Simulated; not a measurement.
The input:

```yaml
crystal:
  lattice:
    - [3.1841260822, 0.0, 0.0]
    - [-1.5920630411, 2.757534076, 0.0]
    - [0.0, 0.0, 17.33459995]
  atoms:
    - { symbol: Mo, position: [0.0, 0.0, 0.0] }
    - { symbol: S, position: [0.3333333333, 0.6666666667, 0.91050702] }
    - { symbol: S, position: [0.3333333333, 0.6666666667, 0.08949298] }
kpoints:
  mp_grid: { grid: [10, 10, 2] }
  band_path:
    path:
      - [0.0, 0.0, 0.0]
      - [0.5, 0.0, 0.0]
      - [0.3333333333, 0.3333333333, 0.0]
      - [0.0, 0.0, 0.0]
      - [0.0, 0.0, 0.5]
      - [0.5, 0.0, 0.5]
      - [0.3333333333, 0.3333333333, 0.5]
      - [0.0, 0.0, 0.5]
    npoints: 6
scf:
  occupations: { method: fermi_dirac, width: 0.05 }
hamiltonian:
  xc: pbesol
  pseudopotentials: { kind: all_electron, lapw: { basis_error: 0.002 } }
output:
  forces: true
  stress: true
  eigenvalues: true
```

System: a single 1H layer of MoS2, 3 atoms in the cell.

Level of theory: PBEsol, all-electron LAPW, no spin polarisation, no spin-orbit coupling, 10×10×2 k mesh.

Predict the main features of the band structure. The path is Γ–M–K–Γ.

The bands leave a gap. The gap along this path is 1.59 eV and indirect, from the valence-band top at Γ to the conduction-band bottom at K; the smallest direct gap is 1.66 eV, at K. At K the top valence band lies only 0.07 eV lower. The top valence level at Γ is a single band, not degenerate (spin aside). The top valence band spans 1.0 eV and the lowest conduction band 1.1 eV. The direct gaps are 1.66 eV at K, 2.73 eV at Γ and 2.88 eV at M.

Spin-orbit coupling is left out, which matters for Mo. The measured monolayer has a direct gap at K; the cell width and spin-orbit coupling decide how near Γ comes to the top. LDA, GGA and most meta-GGA functionals understate gaps.

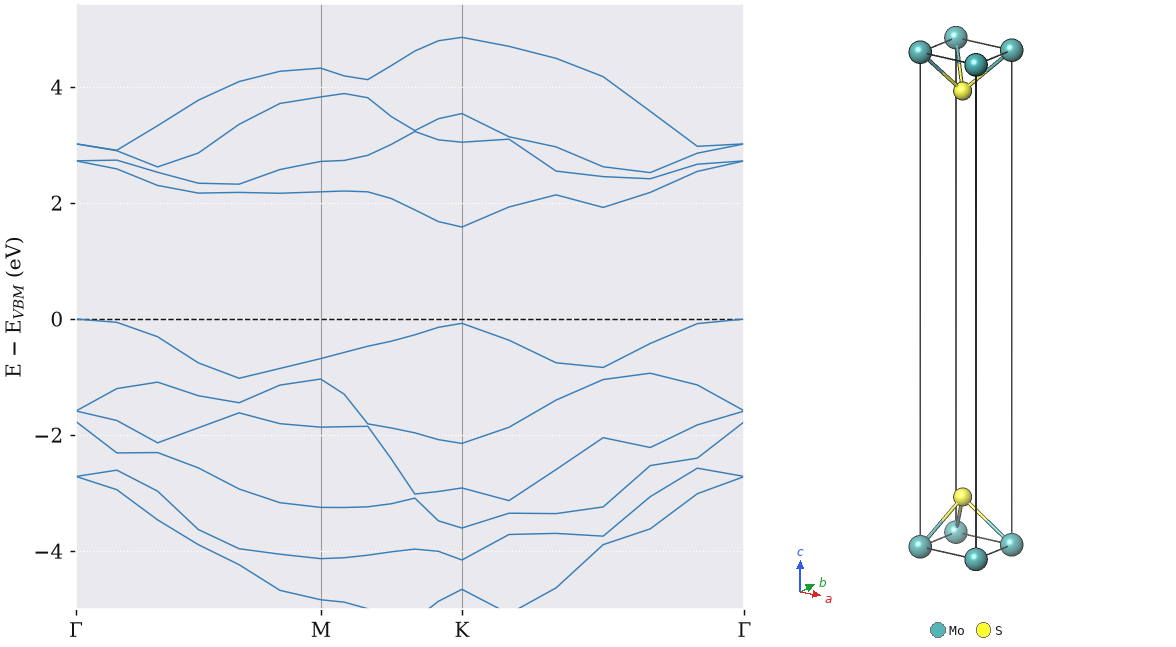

Band structure, beside the structure. Energies are counted from the top of the valence band. The path has few k points, so lines between them are rough.

Timing: the PBEsol band structure behind this (3 atoms in its input) took 35 s on 2 threads of Arm Neoverse V1, with a peak memory of 0.42 GiB. Command: `dft run input.yaml --threads 2 --pin off --max-ram 8192MiB --backend cpu --events-out ev --progress --plain --runs-dir out`. The host was shared, so the time is rough. The program was a development build.
